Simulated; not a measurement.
## Electronic structure of ScTe in real space

Input

```
crystal:
  lattice:
    - [4.1228653898, 0.0, 0.0]
    - [-2.0614326949, 3.5705061639, 0.0]
    - [0.0, 0.0, 6.9873285617]
  atoms:
    - { symbol: Sc, position: [0.0, 0.0, 0.0] }
    - { symbol: Sc, position: [0.0, 0.0, 0.5] }
    - { symbol: Te, position: [0.3333333333, 0.6666666667, 0.25] }
    - { symbol: Te, position: [0.6666666667, 0.3333333333, 0.75] }
basis:
  ecutwfc: 420
kpoints:
  mp_grid: { grid: [12, 12, 8] }
  band_path:
    path:
      - [[0.0, 0.0, 0.0], [0.5, 0.0, 0.0], [0.33333333, 0.33333333, 0.0], [0.0, 0.0, 0.0], [0.0, 0.0, 0.5], [0.5, 0.0, 0.5], [0.33333333, 0.33333333, 0.5], [0.0, 0.0, 0.5]]
      - [[0.5, 0.0, 0.5], [0.5, 0.0, 0.0]]
      - [[0.33333333, 0.33333333, 0.5], [0.33333333, 0.33333333, 0.0]]
    npoints: 10
hamiltonian:
  xc: pbe
scf:
  occupations: { method: gaussian, width: 0.1 }
output:
  forces: true
  stress: true
  eigenvalues: true
  populations: true
  dos: { projected: true, de: 0.02 }
  bader: false
  write_density: true
  write_potential: true
  elf: true
  volumetric_format: npy
magnetization:
  noncollinear: true
  spin_orbit: true
```

Launched as:

```sh
dft run input.yaml --threads 1 --pin off --max-ram 2560MiB --backend cpu --events-out ev --progress --plain --runs-dir out
```

Below, planes, directions and counts refer to the conventional cell (a = 4.12 Å, b = 4.12 Å, c = 6.99 Å, α = 90.00°, β = 90.00°, γ = 120.00°).

Space group P6₃/mmc; a structure taken from a database or generated by program, which may or may not match a known phase.

The calculation used DFT PBE, spin-orbit coupling, plane waves, PAW.

Core electrons are frozen (PAW), and the valence fields are smoothed inside the atomic spheres.

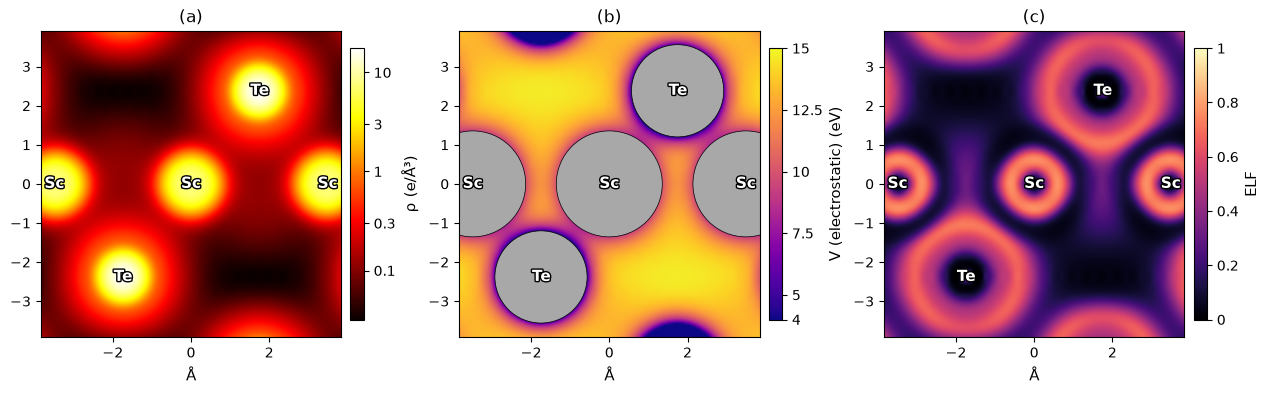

Figure 1. (a) valence pseudo-density; (b) electrostatic potential energy of an electron; (c) ELF on the (110) plane of the conventional cell. Grey discs cover the atomic cores in the potential map.

Q: What do the fields say about this system?

A:
- The section cuts through Sc and Te sites.
- Sc–Te (2.95 Å): ρ is about 0.25 e/Å³ halfway, with its minimum of 0.2 e/Å³ about 1.3 Å from Sc; the ELF peaks at about 0.70 in the valence shell of Te, 1.3 Å from its nucleus, and is about 0.50 at the midpoint.
- Between the atoms the lowest density in this plane is 0.03 e/Å³.
- The features right at Sc lie inside the PAW spheres, where the map follows smoothed inner orbitals and isn't to be read closely.
- Outside the cores the potential energy rises away from the atoms and is highest about 2.4 Å from the nearest atoms; its zero is arbitrary.

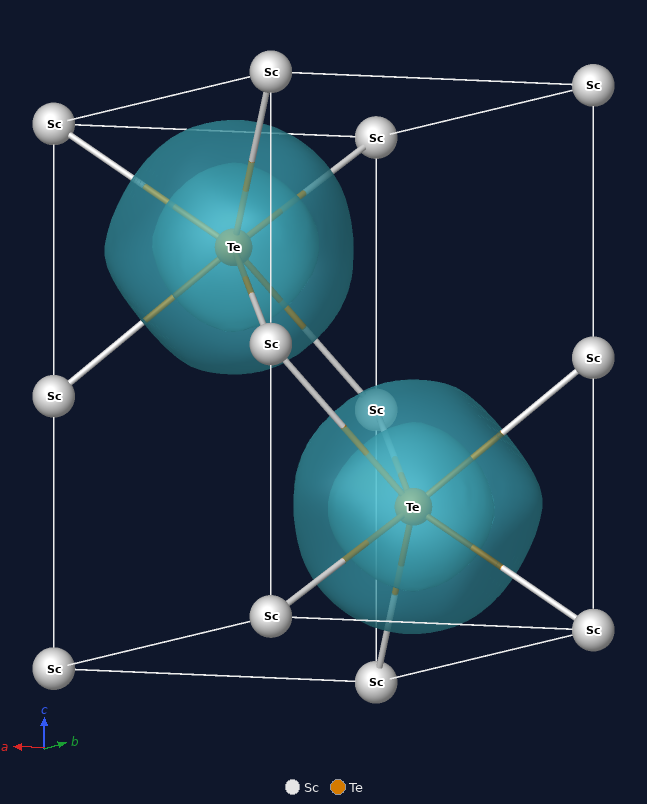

Figure 2. Isosurface of the ELF at 0.55 (cyan), seen at an oblique angle. Only the valence region is drawn (cores and ρ < 0.01 e/Å³ removed). Sticks mark near contacts.

Q: Where are the electrons localised?

A: The surface consists of two regions wrapped around Te (the valence shell of each), counted in one cell of 4 atoms. Regions shared between cells count once.

Q: Does the calculation make it a metal, or give it a gap?

A: It is gapless in this calculation (a metal or semimetal).

Run time: the PBE single point with spin-orbit coupling behind this (4 atoms in its input) took 99 s on one thread of AMD EPYC 9R45 (Zen 5), with a peak memory of 1.3 GiB. The host was shared, so the time is rough. The program was a development build.
